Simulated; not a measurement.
**Run report: Gd8S7F8, geometry relaxation (part 3 of 4)**

Gd8S7F8 (defect cell, 23 atoms in the cell); DFT PBE+U, scalar-relativistic, plane waves, PAW, Ueff = 6 eV on Gd f, spin-polarised; cutoff 420 eV, 2×2×2 k-mesh, Gaussian smearing of 0.02 eV, collinear spins. The structure derives from an entry of the Crystallography Open Database. It belongs to a series of runs on one base structure; here: V_S, charge +0, atoms relaxed at the host's cell.

Geometry of the input (Å; fractional positions):
```
-7.7097  0.0000  0.0000
0.0000  -7.7097  0.0000
3.8549  3.8549  6.9317
Gd 0.3653  0.6153  0.2305
Gd 0.3653  0.1153  0.2305
Gd 0.8653  0.6153  0.2305
Gd 0.8653  0.1153  0.2305
Gd 0.3847  0.6347  0.7695
Gd 0.3847  0.1347  0.7695
Gd 0.8847  0.6347  0.7695
Gd 0.8847  0.1347  0.7695
S  0.5723  0.3223  0.6445
S  0.0723  0.8223  0.6445
S  0.0723  0.3223  0.6445
S  0.6777  0.4277  0.3555
S  0.6777  0.9277  0.3555
S  0.1777  0.4277  0.3555
S  0.1777  0.9277  0.3555
F  0.0000  0.5000  0.0000
F  0.0000  0.0000  0.0000
F  0.5000  0.5000  0.0000
F  0.5000  0.0000  0.0000
F  0.2500  0.2500  0.0000
F  0.2500  0.7500  0.0000
F  0.7500  0.2500  0.0000
F  0.7500  0.7500  0.0000
```

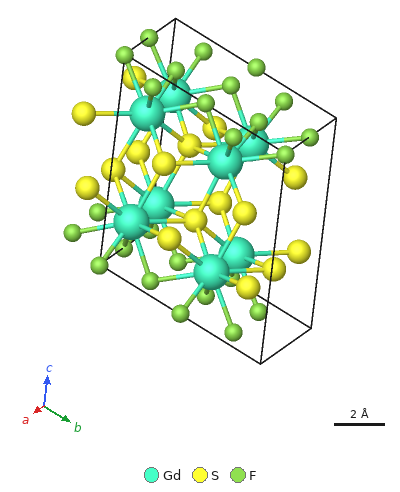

Figure 1. The geometry at step 4 of the log (ball-and-stick view of the cell of the calculation, seen slightly off an axis; bonded neighbours outside the cell are drawn too).

**Output, continued**
```
--- Relaxed structure (7 steps of the walk, 5 accepted, 0 SCFs on fresh bases) ---
  F+E_penalty+E_count = -87482.98497122 eV   max|allowed force component| = 2.741e-2 eV/Å
  atoms:
    - { symbol: Gd, position: [0.36391048944456134, 0.6139104894445614, 0.22782097888912256] }
    - { symbol: Gd, position: [0.3674840245870631, 0.11748402458706314, 0.2349680491741262] }
    - { symbol: Gd, position: [0.8674840245870631, 0.6174840245870632, 0.2349680491741262] }
    - { symbol: Gd, position: [0.8661450384068945, 0.11614503840689452, 0.23229007681378896] }
    - { symbol: Gd, position: [0.3783503710647637, 0.6283503710647637, 0.7667461319319607] }
    - { symbol: Gd, position: [0.37835037106476377, 0.1383957608671971, 0.7667461319319608] }
    - { symbol: Gd, position: [0.8883957608671973, 0.6283503710647638, 0.7667461319319608] }
    - { symbol: Gd, position: [0.8883957608671973, 0.13839576086719707, 0.7667461319319607] }
    - { symbol: S, position: [0.5731552133858666, 0.32315521338586656, 0.646310426771733] }
    - { symbol: S, position: [0.07315521338586656, 0.8231552133858665, 0.646310426771733] }
    - { symbol: S, position: [0.0730187206980848, 0.3230187206980848, 0.6460374413961696] }
    - { symbol: S, position: [0.6758031084549845, 0.433646917845406, 0.35945002630039036] }
    - { symbol: S, position: [0.6758031084549845, 0.9258031084549846, 0.35945002630039036] }
    - { symbol: S, position: [0.183646917845406, 0.433646917845406, 0.35945002630039036] }
    - { symbol: S, position: [0.18364691784540596, 0.9258031084549846, 0.35945002630039036] }
    - { symbol: F, position: [0.0015063831269762934, 0.5014930837420177, 0.0029861674840353353] }
    - { symbol: F, position: [-0.010767324810416114, -0.0037449014695430482, -0.0074898029390861294] }
    - { symbol: F, position: [0.5014797843570591, 0.5014930837420177, 0.002986167484035335] }
    - { symbol: F, position: [0.50327752187133, -0.0037449014695430495, -0.00748980293908613] }
    - { symbol: F, position: [0.2514930837420177, 0.2515063831269762, 0.0029861674840353353] }
    - { symbol: F, position: [0.2514930837420177, 0.7514797843570591, 0.0029861674840353353] }
    - { symbol: F, position: [0.7462550985304568, 0.23923267518958388, -0.00748980293908613] }
    - { symbol: F, position: [0.7462550985304569, 0.7532775218713301, -0.00748980293908613] }
--- Löwdin populations: 23 sites ---
  site symbol       q [e]    m [muB]
     0     Gd     17.1518     7.2633
     1     Gd     17.1391     7.1192
     2     Gd     17.1391     7.1192
     3     Gd     17.1092     7.1365
     4     Gd     17.1795     7.3555
     5     Gd     17.1795     7.3555
     6     Gd     17.1795     7.3555
     7     Gd     17.1795     7.3555
     8      S      6.3697    -0.0752
     9      S      6.3697    -0.0752
    10      S      6.3231    -0.0541
    11      S      6.3759    -0.0657
    12      S      6.3759    -0.0657
    13      S      6.3759    -0.0657
    14      S      6.3759    -0.0657
    15      F      7.4413     0.0006
    16      F      7.4523    -0.0007
    17      F      7.4413     0.0006
    18      F      7.4523    -0.0007
    19      F      7.4413     0.0006
    20      F      7.4413     0.0006
    21      F      7.4523    -0.0007
    22      F      7.4523    -0.0007
  spilling = 0.002489 (of n_electrons = 242.000000)
```

**File populations.tsv**
```
# site	symbol	l	j	q_up	q_dn
# orbitals = lowdin
# n_electrons = 242.000000
# spilling = 0.002489
# projection_atom_Gd: [Kr 4d10] 4f7 5s2 5p6 5d1 6s2
# projection_atom_S: [Ne] 3s2 3p4
# projection_atom_F: [He] 2s2 2p5
0	Gd	0_5S	-	0.988750	0.990290
0	Gd	0_6S	-	0.215572	0.184015
0	Gd	1_5P	-	2.993681	2.991584
0	Gd	2_5D	-	1.011643	0.738240
0	Gd	3_4F	-	6.997897	0.040126
1	Gd	0_5S	-	0.988657	0.990488
1	Gd	0_6S	-	0.208378	0.192727
1	Gd	1_5P	-	2.993473	2.991485
1	Gd	2_5D	-	0.940694	0.794140
1	Gd	3_4F	-	6.997906	0.041106
2	Gd	0_5S	-	0.988657	0.990488
2	Gd	0_6S	-	0.208378	0.192727
2	Gd	1_5P	-	2.993473	2.991485
2	Gd	2_5D	-	0.940694	0.794140
2	Gd	3_4F	-	6.997906	0.041106
3	Gd	0_5S	-	0.988826	0.990587
3	Gd	0_6S	-	0.214865	0.187930
3	Gd	1_5P	-	2.993649	2.991596
3	Gd	2_5D	-	0.927629	0.776117
3	Gd	3_4F	-	6.997912	0.040112
4	Gd	0_5S	-	0.988991	0.990471
4	Gd	0_6S	-	0.226846	0.181413
4	Gd	1_5P	-	2.993230	2.990090
4	Gd	2_5D	-	1.060520	0.712548
4	Gd	3_4F	-	6.997931	0.037491
5	Gd	0_5S	-	0.988991	0.990471
5	Gd	0_6S	-	0.226846	0.181413
5	Gd	1_5P	-	2.993230	2.990090
5	Gd	2_5D	-	1.060520	0.712548
5	Gd	3_4F	-	6.997931	0.037491
6	Gd	0_5S	-	0.988991	0.990471
6	Gd	0_6S	-	0.226846	0.181413
6	Gd	1_5P	-	2.993230	2.990090
6	Gd	2_5D	-	1.060520	0.712548
6	Gd	3_4F	-	6.997931	0.037491
7	Gd	0_5S	-	0.988991	0.990471
7	Gd	0_6S	-	0.226846	0.181413
7	Gd	1_5P	-	2.993230	2.990090
7	Gd	2_5D	-	1.060520	0.712548
7	Gd	3_4F	-	6.997931	0.037491
8	S	0_3S	-	0.824387	0.828930
8	S	1_3P	-	2.322889	2.393532
9	S	0_3S	-	0.824387	0.828930
9	S	1_3P	-	2.322889	2.393532
10	S	0_3S	-	0.819155	0.820011
10	S	1_3P	-	2.315327	2.368574
11	S	0_3S	-	0.825358	0.828658
11	S	1_3P	-	2.329698	2.392143
12	S	0_3S	-	0.825358	0.828658
12	S	1_3P	-	2.329698	2.392143
13	S	0_3S	-	0.825358	0.828658
13	S	1_3P	-	2.329698	2.392143
14	S	0_3S	-	0.825358	0.828658
14	S	1_3P	-	2.329698	2.392143
15	F	0_2S	-	0.933814	0.929733
15	F	1_2P	-	2.787170	2.790623
16	F	0_2S	-	0.935154	0.932661
16	F	1_2P	-	2.790630	2.793829
17	F	0_2S	-	0.933814	0.929733
17	F	1_2P	-	2.787170	2.790623
18	F	0_2S	-	0.935154	0.932661
18	F	1_2P	-	2.790630	2.793829
19	F	0_2S	-	0.933814	0.929733
19	F	1_2P	-	2.787170	2.790623
20	F	0_2S	-	0.933814	0.929733
20	F	1_2P	-	2.787170	2.790623
21	F	0_2S	-	0.935154	0.932661
21	F	1_2P	-	2.790630	2.793829
22	F	0_2S	-	0.935154	0.932661
22	F	1_2P	-	2.790630	2.793829
```

**Trajectory as extended XYZ (Å, eV, eV/Å), 7 frames, from step=1 to step=7**
```
23
Lattice="-7.7097 0.0000 0.0000 0.0000 -7.7097 0.0000 3.8549 3.8549 6.9317" Properties=species:S:1:pos:R:3:forces:R:3 step=1 energy=-87482.86303
Gd   -1.9274   -3.8549    1.5979    0.0000   0.0000   0.0646
Gd   -1.9274    0.0000    1.5979    0.0000   0.0000   0.1557
Gd   -5.7823   -3.8549    1.5979    0.0000   0.0000   0.1557
Gd   -5.7823    0.0000    1.5979    0.0000   0.0000   0.3047
Gd    0.0000   -1.9274    5.3339    0.2268   0.2268  -0.1143
Gd    0.0000    1.9274    5.3339    0.2268  -0.2268  -0.1143
Gd   -3.8549   -1.9274    5.3339   -0.2268   0.2268  -0.1143
Gd   -3.8549    1.9274    5.3339   -0.2268  -0.2268  -0.1143
S    -1.9274    0.0000    4.4677    0.0000   0.0000   0.0311
S     1.9274   -3.8549    4.4677    0.0000   0.0000   0.0311
S     1.9274    0.0000    4.4677    0.0000   0.0000   0.1189
S    -3.8549   -1.9274    2.4641    0.2341  -0.2341   0.2148
S    -3.8549   -5.7823    2.4641    0.2341   0.2341   0.2148
S     0.0000   -1.9274    2.4641   -0.2341  -0.2341   0.2148
S     0.0000   -5.7823    2.4641   -0.2341   0.2341   0.2148
F     0.0000   -3.8549    0.0000    0.0036   0.0000  -0.0364
F     0.0000    0.0000    0.0000    0.2031   0.0000  -0.2788
F    -3.8549   -3.8549    0.0000   -0.0036   0.0000  -0.0364
F    -3.8549    0.0000    0.0000   -0.2031   0.0000  -0.2788
F    -1.9274   -1.9274    0.0000    0.0000   0.0036  -0.0364
F    -1.9274   -5.7823    0.0000    0.0000  -0.0036  -0.0364
F    -5.7823   -1.9274    0.0000    0.0000   0.2031  -0.2788
F    -5.7823   -5.7823    0.0000    0.0000  -0.2031  -0.2788
23
Lattice="-7.7097 0.0000 0.0000 0.0000 -7.7097 0.0000 3.8549 3.8549 6.9317" Properties=species:S:1:pos:R:3:forces:R:3 step=2 energy=-87482.77866 accepted=F
Gd   -1.9274   -3.8549    1.6031    0.0000   0.0000  -0.0797
Gd   -1.9274    0.0000    1.5881    0.0000   0.0000   0.2622
Gd   -5.7823   -3.8549    1.5881    0.0000   0.0000   0.2622
Gd   -5.7823    0.0000    1.6757    0.0000   0.0000  -0.2945
Gd    0.0610   -1.8665    5.3082   -0.3393  -0.3393   0.2067
Gd    0.0610    1.8665    5.3082   -0.3393   0.3393   0.2067
Gd   -3.9158   -1.8665    5.3082    0.3393  -0.3393   0.2067
Gd   -3.9158    1.8665    5.3082    0.3393   0.3393   0.2067
S    -1.9274    0.0000    4.4713    0.0000   0.0000  -0.0593
S     1.9274   -3.8549    4.4713    0.0000   0.0000  -0.0593
S     1.9274    0.0000    4.4964    0.0000   0.0000  -0.2629
S    -3.7686   -2.0137    2.5430   -0.4155   0.4155  -0.3930
S    -3.7686   -5.6960    2.5430   -0.4155  -0.4155  -0.3930
S    -0.0862   -2.0137    2.5430    0.4155   0.4155  -0.3930
S    -0.0862   -5.6960    2.5430    0.4155  -0.4155  -0.3930
F    -0.0052   -3.8549    0.0056    0.0454   0.0000   0.0420
F     0.0649    0.0000   -0.0837   -0.0694   0.0000   0.2023
F    -3.8497   -3.8549    0.0056   -0.0454   0.0000   0.0420
F    -3.9197    0.0000   -0.0837    0.0694   0.0000   0.2023
F    -1.9274   -1.9326    0.0056    0.0000   0.0454   0.0420
F    -1.9274   -5.7771    0.0056    0.0000  -0.0454   0.0420
F    -5.7823   -1.8625   -0.0837    0.0000  -0.0694   0.2023
F    -5.7823   -5.8472   -0.0837    0.0000   0.0694   0.2023
23
Lattice="-7.7097 0.0000 0.0000 0.0000 -7.7097 0.0000 3.8549 3.8549 6.9317" Properties=species:S:1:pos:R:3:forces:R:3 step=3 energy=-87482.96622
Gd   -1.9274   -3.8549    1.6055    0.0000   0.0000  -0.2109
Gd   -1.9274    0.0000    1.6037    0.0000   0.0000   0.1106
Gd   -5.7823   -3.8549    1.6037    0.0000   0.0000   0.1106
Gd   -5.7823    0.0000    1.6360    0.0000   0.0000   0.0421
Gd    0.0278   -1.8996    5.3203    0.1407   0.1407  -0.0512
Gd    0.0278    1.8996    5.3203    0.1407  -0.1407  -0.0512
Gd   -3.8827   -1.8996    5.3203   -0.1407   0.1407  -0.0512
Gd   -3.8827    1.8996    5.3203   -0.1407  -0.1407  -0.0512
S    -1.9274    0.0000    4.4722    0.0000   0.0000  -0.0275
S     1.9274   -3.8549    4.4722    0.0000   0.0000  -0.0275
S     1.9274    0.0000    4.4783    0.0000   0.0000   0.0138
S    -3.8235   -1.9588    2.4931    0.0090  -0.0090  -0.0100
S    -3.8235   -5.7509    2.4931    0.0090   0.0090  -0.0100
S    -0.0313   -1.9588    2.4931   -0.0090  -0.0090  -0.0100
S    -0.0313   -5.7509    2.4931   -0.0090   0.0090  -0.0100
F     0.0022   -3.8549    0.0050   -0.0203   0.0000   0.0811
F     0.0366    0.0000   -0.0397    0.1075   0.0000  -0.0228
F    -3.8570   -3.8549    0.0050    0.0203   0.0000   0.0811
F    -3.8915    0.0000   -0.0397   -0.1075   0.0000  -0.0228
F    -1.9274   -1.9253    0.0050    0.0000  -0.0203   0.0811
F    -1.9274   -5.7844    0.0050    0.0000   0.0203   0.0811
F    -5.7823   -1.8908   -0.0397    0.0000   0.1075  -0.0228
F    -5.7823   -5.8189   -0.0397    0.0000  -0.1075  -0.0228
23
Lattice="-7.7097 0.0000 0.0000 0.0000 -7.7097 0.0000 3.8549 3.8549 6.9317" Properties=species:S:1:pos:R:3:forces:R:3 step=4 energy=-87482.94922 accepted=F
Gd   -1.9274   -3.8549    1.5952    0.0000   0.0000   0.0400
Gd   -1.9274    0.0000    1.6181    0.0000   0.0000   0.0180
Gd   -5.7823   -3.8549    1.6181    0.0000   0.0000   0.0180
Gd   -5.7823    0.0000    1.6389    0.0000   0.0000  -0.3974
Gd    0.0603   -1.8671    5.3136   -0.2589  -0.2589   0.0512
Gd    0.0603    1.8671    5.3136   -0.2589   0.2589   0.0512
Gd   -3.9152   -1.8671    5.3136    0.2589  -0.2589   0.0512
Gd   -3.9152    1.8671    5.3136    0.2589   0.2589   0.0512
S    -1.9274    0.0000    4.4744    0.0000   0.0000   0.0088
S     1.9274   -3.8549    4.4744    0.0000   0.0000   0.0088
S     1.9274    0.0000    4.4566    0.0000   0.0000   0.1851
S    -3.8163   -1.9660    2.4965   -0.0742   0.0742  -0.0127
S    -3.8163   -5.7437    2.4965   -0.0742  -0.0742  -0.0127
S    -0.0385   -1.9660    2.4965    0.0742   0.0742  -0.0127
S    -0.0385   -5.7437    2.4965    0.0742  -0.0742  -0.0127
F     0.0040   -3.8549    0.0314   -0.0580   0.0000  -0.0718
F     0.0614    0.0000   -0.0639   -0.0657   0.0000   0.0631
F    -3.8588   -3.8549    0.0314    0.0580   0.0000  -0.0718
F    -3.9162    0.0000   -0.0639    0.0657   0.0000   0.0631
F    -1.9274   -1.9234    0.0314    0.0000  -0.0580  -0.0718
F    -1.9274   -5.7863    0.0314    0.0000   0.0580  -0.0718
F    -5.7823   -1.8660   -0.0639    0.0000  -0.0657   0.0631
F    -5.7823   -5.8437   -0.0639    0.0000   0.0657   0.0631
23
Lattice="-7.7097 0.0000 0.0000 0.0000 -7.7097 0.0000 3.8549 3.8549 6.9317" Properties=species:S:1:pos:R:3:forces:R:3 step=5 energy=-87482.98051
Gd   -1.9274   -3.8549    1.5938    0.0000   0.0000  -0.0611
Gd   -1.9274    0.0000    1.6195    0.0000   0.0000   0.0351
Gd   -5.7823   -3.8549    1.6195    0.0000   0.0000   0.0351
Gd   -5.7823    0.0000    1.6221    0.0000   0.0000  -0.0611
Gd    0.0420   -1.8854    5.3174   -0.0136  -0.0136  -0.0096
Gd    0.0420    1.8854    5.3174   -0.0136   0.0136  -0.0096
Gd   -3.8969   -1.8854    5.3174    0.0136  -0.0136  -0.0096
Gd   -3.8969    1.8854    5.3174    0.0136   0.0136  -0.0096
S    -1.9274    0.0000    4.4805    0.0000   0.0000  -0.0206
S     1.9274   -3.8549    4.4805    0.0000   0.0000  -0.0206
S     1.9274    0.0000    4.4685    0.0000   0.0000   0.0268
S    -3.8232   -1.9591    2.4923   -0.0129   0.0129   0.0019
S    -3.8232   -5.7506    2.4923   -0.0129  -0.0129   0.0019
S    -0.0317   -1.9591    2.4923    0.0129   0.0129   0.0019
S    -0.0317   -5.7506    2.4923    0.0129  -0.0129   0.0019
F    -0.0148   -3.8549    0.0172    0.0833   0.0000   0.0155
F     0.0567    0.0000   -0.0514   -0.0407   0.0000   0.0089
F    -3.8401   -3.8549    0.0172   -0.0833   0.0000   0.0155
F    -3.9116    0.0000   -0.0514    0.0407   0.0000   0.0089
F    -1.9274   -1.9422    0.0172    0.0000   0.0833   0.0155
F    -1.9274   -5.7675    0.0172    0.0000  -0.0833   0.0155
F    -5.7823   -1.8707   -0.0514    0.0000  -0.0407   0.0089
F    -5.7823   -5.8390   -0.0514    0.0000   0.0407   0.0089
23
Lattice="-7.7097 0.0000 0.0000 0.0000 -7.7097 0.0000 3.8549 3.8549 6.9317" Properties=species:S:1:pos:R:3:forces:R:3 step=6 energy=-87482.98373
Gd   -1.9274   -3.8549    1.5686    0.0000   0.0000   0.0255
Gd   -1.9274    0.0000    1.6286    0.0000   0.0000  -0.0074
Gd   -5.7823   -3.8549    1.6286    0.0000   0.0000  -0.0074
Gd   -5.7823    0.0000    1.6183    0.0000   0.0000  -0.0245
Gd    0.0391   -1.8884    5.3164   -0.0147  -0.0147  -0.0125
Gd    0.0391    1.8884    5.3164   -0.0147   0.0147  -0.0125
Gd   -3.8939   -1.8884    5.3164    0.0147  -0.0147  -0.0125
Gd   -3.8939    1.8884    5.3164    0.0147   0.0147  -0.0125
S    -1.9274    0.0000    4.4733    0.0000   0.0000   0.0281
S     1.9274   -3.8549    4.4733    0.0000   0.0000   0.0281
S     1.9274    0.0000    4.4827    0.0000   0.0000  -0.0092
S    -3.8235   -1.9587    2.4924    0.0069  -0.0069  -0.0028
S    -3.8235   -5.7510    2.4924    0.0069   0.0069  -0.0028
S    -0.0313   -1.9587    2.4924   -0.0069  -0.0069  -0.0028
S    -0.0313   -5.7510    2.4924   -0.0069   0.0069  -0.0028
F     0.0089   -3.8549    0.0162   -0.0453   0.0000   0.0190
F     0.0506    0.0000   -0.0469    0.0215   0.0000  -0.0120
F    -3.8638   -3.8549    0.0162    0.0453   0.0000   0.0190
F    -3.9054    0.0000   -0.0469   -0.0215   0.0000  -0.0120
F    -1.9274   -1.9185    0.0162    0.0000  -0.0453   0.0190
F    -1.9274   -5.7912    0.0162    0.0000   0.0453   0.0190
F    -5.7823   -1.8768   -0.0469    0.0000   0.0215  -0.0120
F    -5.7823   -5.8329   -0.0469    0.0000  -0.0215  -0.0120
23
Lattice="-7.7097 0.0000 0.0000 0.0000 -7.7097 0.0000 3.8549 3.8549 6.9317" Properties=species:S:1:pos:R:3:forces:R:3 step=7 energy=-87482.98497
Gd   -1.9274   -3.8549    1.5792    0.0000   0.0000  -0.0274
Gd   -1.9274    0.0000    1.6287    0.0000   0.0000  -0.0045
Gd   -5.7823   -3.8549    1.6287    0.0000   0.0000  -0.0045
Gd   -5.7823    0.0000    1.6102    0.0000   0.0000   0.0160
Gd    0.0387   -1.8887    5.3149    0.0104   0.0104   0.0061
Gd    0.0387    1.8887    5.3149    0.0104  -0.0104   0.0061
Gd   -3.8936   -1.8887    5.3149   -0.0104   0.0104   0.0061
Gd   -3.8936    1.8887    5.3149   -0.0104  -0.0104   0.0061
S    -1.9274    0.0000    4.4801    0.0000   0.0000  -0.0154
S     1.9274   -3.8549    4.4801    0.0000   0.0000  -0.0154
S     1.9274    0.0000    4.4782    0.0000   0.0000  -0.0093
S    -3.8246   -1.9577    2.4916    0.0002  -0.0002   0.0043
S    -3.8246   -5.7520    2.4916    0.0002   0.0002   0.0043
S    -0.0302   -1.9577    2.4916   -0.0002  -0.0002   0.0043
S    -0.0302   -5.7520    2.4916   -0.0002   0.0002   0.0043
F    -0.0001   -3.8549    0.0207    0.0100   0.0000   0.0033
F     0.0541    0.0000   -0.0519    0.0000   0.0000   0.0014
F    -3.8548   -3.8549    0.0207   -0.0100   0.0000   0.0033
F    -3.9090    0.0000   -0.0519    0.0000   0.0000   0.0014
F    -1.9274   -1.9275    0.0207    0.0000   0.0100   0.0033
F    -1.9274   -5.7822    0.0207    0.0000  -0.0100   0.0033
F    -5.7823   -1.8733   -0.0519    0.0000   0.0000   0.0014
F    -5.7823   -5.8364   -0.0519    0.0000   0.0000   0.0014
```

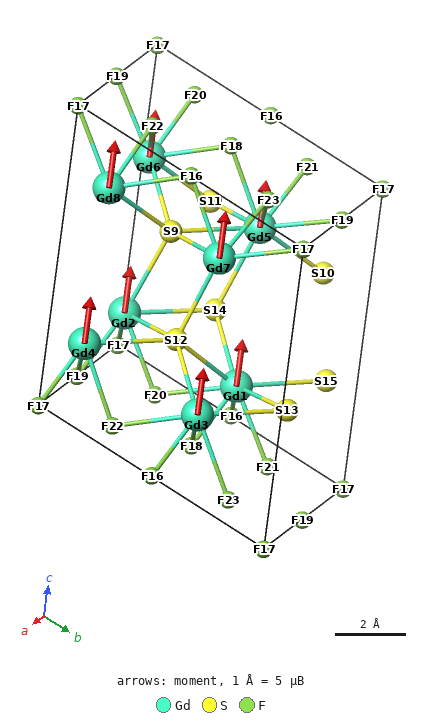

Figure 2. Magnetic moments of the sites as red arrows (ball-and-stick view of the cell of the calculation, seen slightly off an axis; atoms are numbered from 1 in the order of the input); small moments hardly show. The run is collinear, so the axis drawn is arbitrary. Site moments: Gd5, Gd6, Gd7, Gd8 (7.00 μB); Gd1 (6.97 μB); Gd2, Gd3, Gd4 (6.95 μB); S9, S10 (−0.05 μB). They are counted near the atoms and needn't add up to the moment of the cell.

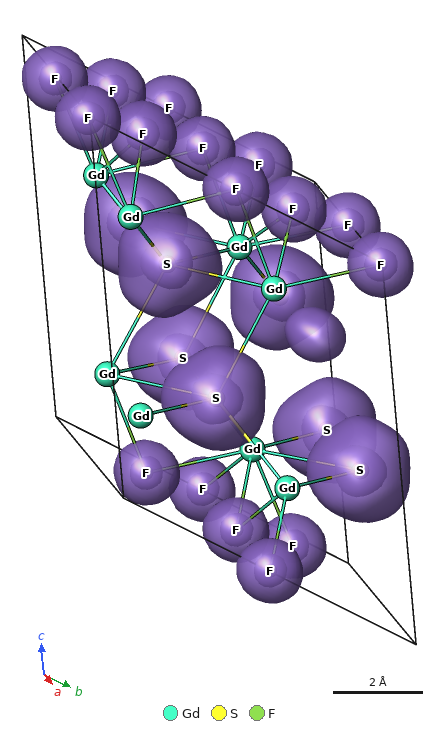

Figure 3. Isosurface of the ELF at 0.75 (purple), seen slightly off an axis. Core shells and regions of very low density are left out. Sticks mark near contacts. The outline is the calculation cell. Profiles from the grid: Gd–F (2.48 Å): the ELF is about 0.10 at the midpoint (no shared pair; the contact is polar). Gd–S (2.80 Å): the ELF is about 0.25 at the midpoint (no shared pair; the contact is polar). In a PAW calculation such maps are meaningful between the atoms, not at the nuclei.

The PBE+U relaxation behind this (23 atoms in its input) took 62 s (wall time) on 8 threads of Arm Neoverse V2, with a peak memory of 2.5 GiB. The command was `dft run input.yaml --threads 8 --pin off --max-ram 14336MiB --backend cpu --events-out ev --progress --plain --runs-dir out`. The machine was shared with other jobs. The program was a development build.
